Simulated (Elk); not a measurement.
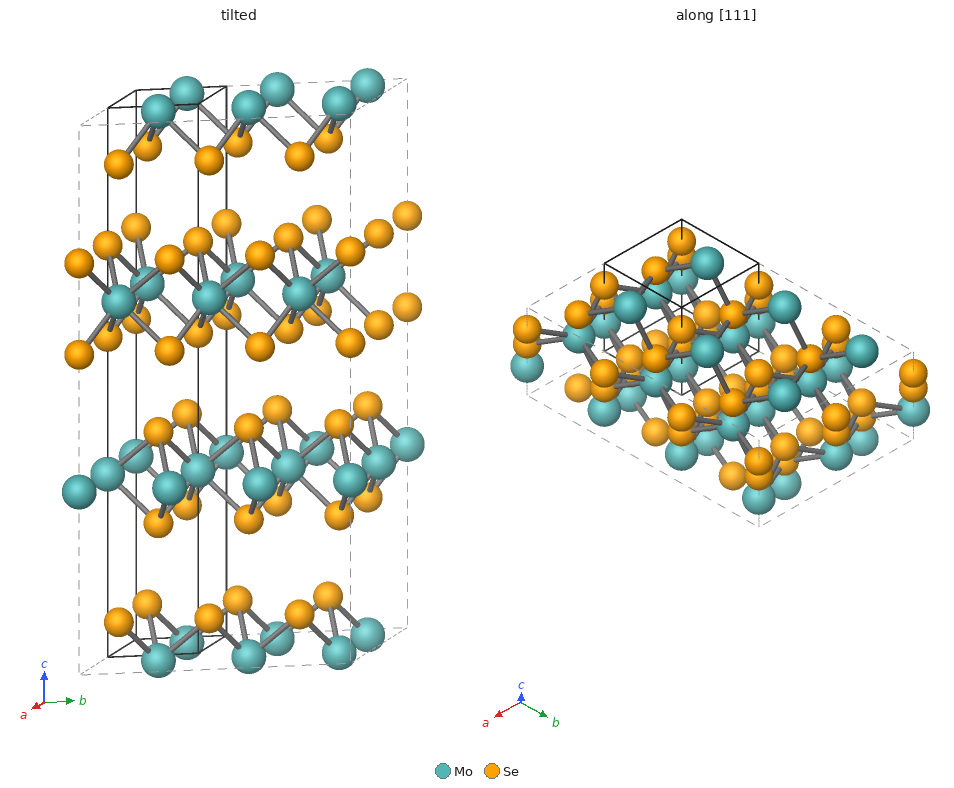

The figure gives a ball-and-stick picture of the atoms, viewed slightly off an axis and along [111]. 2×3×1 cells are drawn; the solid outline is the conventional unit cell. Cell: a = 3.292 Å, b = 3.292 Å, c = 19.974 Å, α = 90.00°, β = 90.00°, γ = 120.00°.

Describe the crystal.

The material is MoSe₂. Space group: R3m (No. 160). Lattice: rhombohedral (trigonal R). Atoms per cell: 9 (3 Mo, 6 Se). About every Mo there are six Se in a trigonal prismatic arrangement at about 2.5 Å. The neighbours of Se are three Mo in a trigonal pyramidal arrangement at about 2.5 Å. Not all metal-metal contacts are counted. The bonds build MoSe2 layers parallel to (001).

The cell started as a structure as deposited in the Crystallography Open Database. The cell was then strained or its atoms displaced on purpose. It was set up as input for a calculation with Elk.

Time and hardware: the Elk run behind this (3 atoms in its input) was stopped at its time limit after 4.6 min of wall time on one thread of Intel Xeon Platinum 8488C (Sapphire Rapids). The command was `OMP_NUM_THREADS=1 elk`. The host was shared, so the time is rough.
